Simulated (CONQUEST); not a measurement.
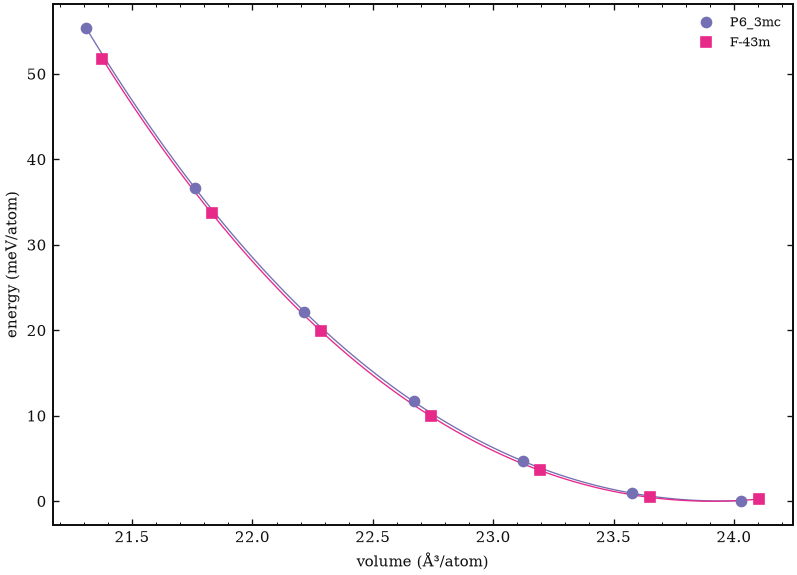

The plot gives the computed energy against volume, with one curve for each structure, for MgS. Each energy curve has its own zero, so the curves don't rank the structures.

How it was computed, with CONQUEST 1.3: DFT in numerical atomic orbitals with pseudopotentials, no spin polarisation; energies at scaled volumes of the given cell, shape and fractions fixed, counted from the fit's minimum, third-order Birch-Murnaghan fit. Level: PBE.

- occupations: Fermi–Dirac
- smearing width: 0.05 eV
- potentials: PseudoDojo NC PBE

Settings that differ: P6_3mc: k mesh 7×4×4; F-43m: k mesh 7×7×5.

Give the values behind the plot as a table.

P6_3mc:
| volume (Å³/atom) | energy (meV/atom) |
| --- | --- |
| 21.31 | 55.39 |
| 21.76 | 36.62 |
| 22.22 | 22.15 |
| 22.67 | 11.67 |
| 23.12 | 4.70 |
| 23.58 | 0.90 |
| 24.03 | 0.05 |

F-43m:
| volume (Å³/atom) | energy (meV/atom) |
| --- | --- |
| 21.38 | 51.78 |
| 21.83 | 33.74 |
| 22.29 | 19.86 |
| 22.74 | 9.92 |
| 23.20 | 3.60 |
| 23.65 | 0.49 |
| 24.10 | 0.24 |

Limits of the calculation: the fit and the printed pressures may not fully agree, or the minimum may lie near the end of the range (P6_3mc); the atomic fractions, and in a volume scan the shape, are frozen while scaling, which makes layered, chain and framework solids too stiff.

Time and hardware: of two timed runs behind this (PBE equation of state), the shorter took 5.2 min of wall time and the longer 6.2 min, on one thread of AMD EPYC 9R45 (Zen 5) or Intel Xeon Platinum 8259CL (Skylake/Cascade Lake). The hosts were shared with other jobs, which can slow a run.
